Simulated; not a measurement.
System: HfO₂, space group Fm-3m (No. 225).

The given structure:
```yaml
crystal:
  lattice:
    - [0.00000, -2.52916, -2.52916]
    - [-2.52916, 0.00000, -2.52916]
    - [2.52916, 2.52916, -5.05832]
  atoms:
    - { symbol: Hf, position: [0.50000, 0.50000, 0.50000] }
    - { symbol: Hf, position: [0.00000, 0.00000, 0.00000] }
    - { symbol: O, position: [0.12500, 0.12500, 0.62500] }
    - { symbol: O, position: [0.62500, 0.62500, 0.12500] }
    - { symbol: O, position: [0.37500, 0.37500, 0.87500] }
    - { symbol: O, position: [0.87500, 0.87500, 0.37500] }
```

Displacement pattern for amplitude 1 (x, y, z for each atom, in the order of the cell):
```json
{"atom": "Hf1", "x": "-0.06", "y": "-0.06", "z": "0.06"}
{"atom": "Hf2", "x": "0.06", "y": "0.06", "z": "-0.06"}
{"atom": "O3", "x": "0.58", "y": "0.58", "z": "-0.58"}
{"atom": "O4", "x": "-0.58", "y": "-0.58", "z": "0.58"}
{"atom": "O5", "x": "-0.58", "y": "-0.58", "z": "0.58"}
{"atom": "O6", "x": "0.58", "y": "0.58", "z": "-0.58"}
```

How it was computed, with an electronic-structure code: a normal mode of the cell frozen into a crystal at growing amplitude, by plane-wave density functional theory with PAW datasets, free energies less that of the undisturbed cell; scalar-relativistic. Level: r2SCAN, no spin polarisation.

- wave cutoff: 500 eV
- k mesh: 6×6×8
- occupations: Gaussian
- smearing width: 0.05 eV
- k shift: (0, 0, 0) (mesh steps)
- start: relaxed

The points at mode amplitude −0.09, −0.03, 0.06 and 0.12 follow from computed ones by symmetry.

What does the calculation give for the energy change and force along the mode against mode amplitude? The mode amplitude takes the values −0.120, −0.090, −0.060, −0.030, 0.000, 0.015, 0.030, 0.045, 0.060, 0.075, 0.090, 0.105, 0.120 Å.

The energy rises on both sides of the starting structure, which is therefore the lowest of these points. The energy change is 475.8 meV/cell at mode amplitude −0.120 Å and 475.8 meV/cell at 0.120 Å; the lowest computed point is at mode amplitude 0.000 Å (0.0 meV/cell). The force along the mode falls from 7.9 eV/Å at mode amplitude −0.120 Å to −7.9 eV/Å at 0.120 Å, and changes sign near 0.000 Å. The harmonic force constant k (E = k x²/2 near the start) is 66.3 eV/Å².

| mode amplitude, largest move (Å) | energy change (meV/cell) | force along the mode (eV/Å) |
| --- | --- | --- |
| −0.120 | 475.8 | 7.9 |
| −0.090 | 268.0 | 5.9 |
| −0.060 | 119.2 | 4.0 |
| −0.030 | 29.8 | 2.0 |
| 0.000 | 0.0 | 0.0 |
| 0.015 | 7.5 | −1.0 |
| 0.030 | 29.8 | −2.0 |
| 0.045 | 67.1 | −3.0 |
| 0.060 | 119.2 | −4.0 |
| 0.075 | 186.2 | −5.0 |
| 0.090 | 268.0 | −5.9 |
| 0.105 | 364.6 | −6.9 |
| 0.120 | 475.8 | −7.9 |

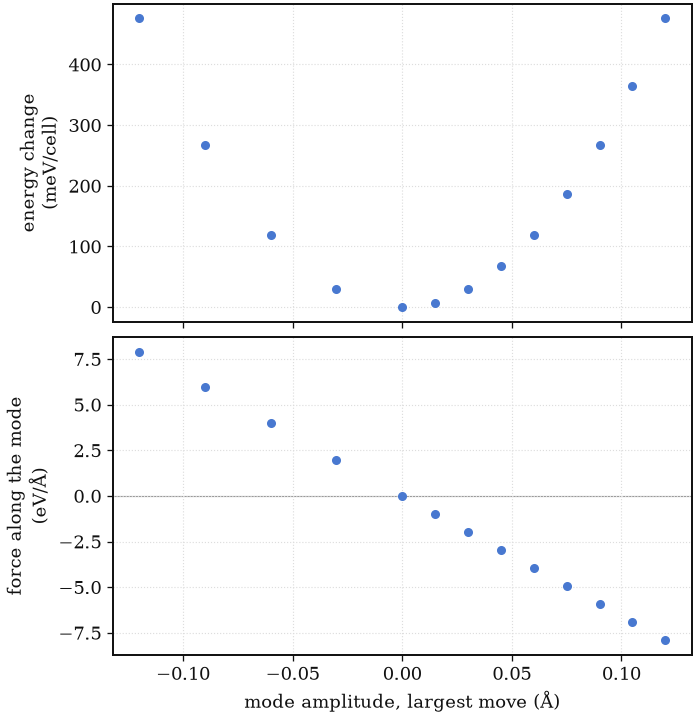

Run times: 9 of the runs behind this (r2SCAN single point; inputs of 6 atoms) needed 11 to 17 s of wall time each (median 14 s), on 2 threads of virtual AMD Turin (Zen 5). Launch command: `dft run input.yaml --threads 2 --pin off --max-ram 5120MiB --backend cpu --events-out ev --progress --plain --runs-dir out`. The hosts were shared with other jobs. The program was a development build.
